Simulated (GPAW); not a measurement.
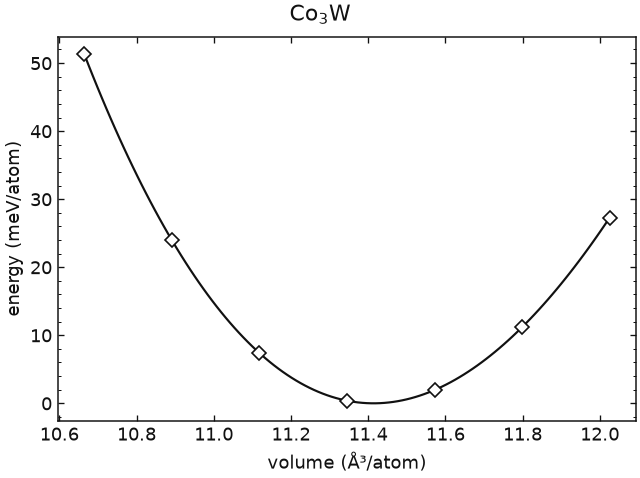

Plotted: energy against volume for Co₃W, space group Pm-3m (No. 221).

Starting cell:
```xyz
4
Lattice="3.5669 0.0000 0.0000 0.0000 3.5669 0.0000 0.0000 0.0000 3.5669" Properties=species:S:1:pos:R:3 pbc="T T T"
W     0.0000    0.0000    0.0000
Co    0.0000    1.7834    1.7834
Co    1.7834    0.0000    1.7834
Co    1.7834    1.7834    0.0000
```

Computed with GPAW 26.7.0: PAW DFT in plane waves, on a grid or in atomic orbitals, collinear spins; energies at scaled volumes of the given cell, shape and fractions fixed, counted from the fit's minimum, third-order Birch-Murnaghan fit. Level: r2SCAN, collinear spin.

- k mesh: 6×6×6
- occupations: Fermi–Dirac
- smearing width: 0.05 eV
- potentials: GPAW PAW data sets (gpaw data 1.2.1)
- wave cutoff: 600 eV
- program settings: basis pw

This calculation gives: equilibrium volume 11.41 Å³/atom and bulk modulus 294 GPa.

Now W is replaced by Ti on all its sites, which gives TiCo₃ in the same structure. Predict the effect.

The equilibrium volume rises from 11.41 to 11.61 Å³/atom (+1.8 %) and the bulk modulus falls from 294 to 204 GPa (−31 %).

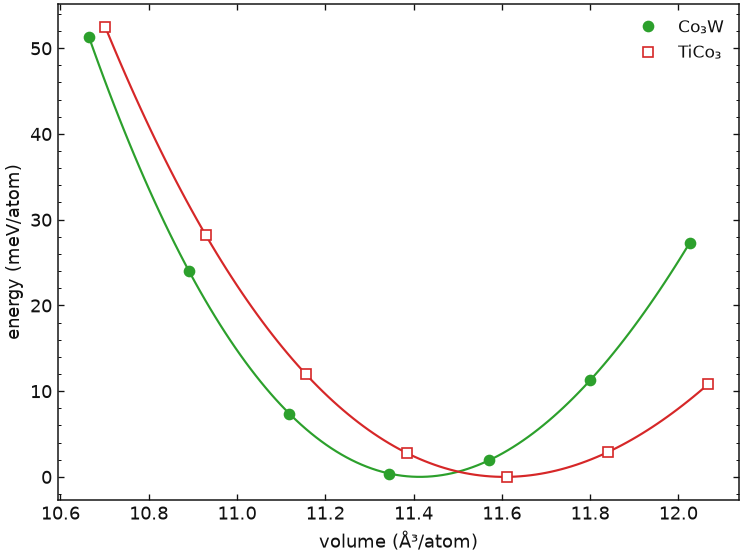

The two results together.

For both, limits of the calculation: the fit and the printed pressures don't fully agree, or the minimum lies near the end of the range.

V0 and the bulk modulus come from third-order Birch–Murnaghan fits.

Of two timed runs behind this (r2SCAN equation of state; inputs of 4 atoms), the shorter needed 18 min of wall time and the longer 20 min, on one thread of Arm Neoverse V2. The hosts were shared with other jobs.
